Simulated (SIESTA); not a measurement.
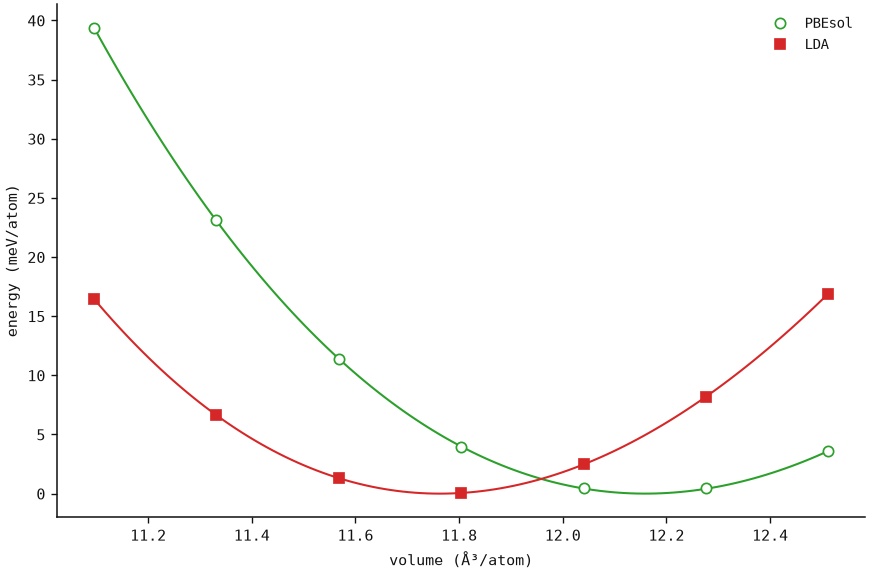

Plotted: energy against volume, with one curve for each functional, for MgO (space group P6_3mc).

How it was computed, with SIESTA 5.4.2: DFT in numerical atomic orbitals with pseudopotentials, no spin polarisation; energies at scaled volumes of the given cell, shape and fractions fixed, counted from the fit's minimum, third-order Birch-Murnaghan fit. All runs: no spin polarisation.

k mesh 9×9×6; occupations Fermi–Dirac; smearing width 0.05 eV; potentials PseudoDojo 0.4 standard, converted to PSML, two zetas on semicore shells.

Q: Order the curves by fitted equilibrium volume, smallest first.

A: LDA 11.763, PBEsol 12.159 Å³/atom.

Q: Order the curves by fitted bulk modulus, smallest first.

A: PBEsol 117.6, LDA 126.1 GPa.

Keep in mind: mulliken charges mean little with such far-reaching orbitals; the atomic fractions, and in a volume scan the shape, are frozen while scaling, which makes layered, chain and framework solids too stiff.

Wall-clock times with 4 atoms in the input: LDA single point (7 runs), 31 to 35 s each; PBEsol single point (7 runs), 35 to 38 s each; LDA equation of state, 3.9 min; PBEsol equation of state, 4.3 min. They ran on one thread of Arm Neoverse V2. Each time covers all that its run computed. The hosts were shared with other jobs.
